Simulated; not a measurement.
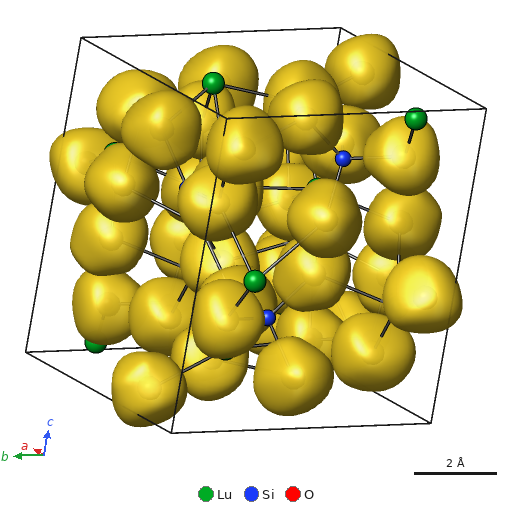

The picture shows: Lu2SiO5. Isosurface of the ELF at 0.6 (yellow), seen at an oblique angle. Core shells and regions of very low density are left out. Sticks mark near contacts.

Space group C2/c.

The calculation used DFT PBEsol, scalar-relativistic, plane waves, PAW.

In a PAW calculation such maps are meaningful between the atoms, not at the nuclei.

### Identify the bonds, lone pairs and shells in this picture.

The ELF exceeds this value in 32 regions on O in which the atom's valence shell and bonds are merged and eight regions wrapped around O (the valence shell of each), counted in one cell of 64 atoms. Regions shared between cells count once.

Values along some short contacts:
Si–O (1.62 Å): the ELF peaks at about 0.85 between the atoms, as expected for a shared but strongly polarised pair. Lu–O (2.14 Å): the ELF peaks at about 0.85 in the valence shell of O, 0.6 Å from its nucleus, and drops to about 0.15 between the two atoms: no shared electron pair shows on this line.

### Does the calculation give a band gap?

It is gapped, with a Kohn–Sham gap of 4.4 eV at the computed k-points (the band edges may lie off the mesh, which would make the gap smaller).

Cost: the PBEsol cell relaxation behind this (32 atoms in its input) took 3.4 min of wall time on 8 threads of Intel Xeon 6975P-C (Granite Rapids), with a peak memory of 4.1 GiB. The command was `dft run input.yaml --threads 8 --pin off --max-ram 22528MiB --backend cpu --events-out ev --progress --plain --runs-dir out`. The host was shared with other jobs. The program was a development build.
